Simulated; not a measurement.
```
Ca B
1.0
     4.14500    0.00000    0.00000
     0.00000    4.14500    0.00000
     0.00000    0.00000    4.14500
Ca B
1 6
Cartesian
  2.0725 2.0725 2.0725
  0.0000 0.0000 1.2358
  0.0000 0.0000 2.9092
  1.2358 0.0000 0.0000
  2.9092 0.0000 0.0000
  0.0000 1.2358 0.0000
  0.0000 2.9092 0.0000
```

Space group Pm-3m.

Computed with DFT PBEsol, scalar-relativistic, plane waves, PAW.

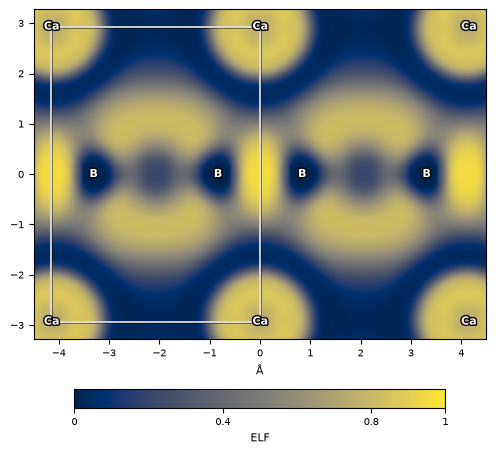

CaB₆. ELF on the (011) plane of the conventional cell.

In a PAW calculation such maps are meaningful between the atoms, not at the nuclei.

> Describe what can be read from this map.

The plane passes through Ca and B nuclei. Atoms just off the plane (B, 0.9 Å away) can leave unmarked features too. B–B (1.67 Å): the ELF peaks at about 0.95 between the atoms. Ca–B (3.05 Å): the ELF peaks at about 0.55 in the valence shell of B, 0.9 Å from its nucleus, and drops to about 0.05 between the two atoms; no localised pair shows between them. The features right at Ca lie inside the PAW spheres, where the map follows smoothed inner orbitals and isn't to be read closely.

Timing: the PBEsol relaxation behind this (7 atoms in its input) took 4.9 s (wall time) on 2 threads of Intel Xeon Platinum 8488C (Sapphire Rapids), with a peak memory of 0.42 GiB. The host was shared, so the time is rough. The program was a development build.
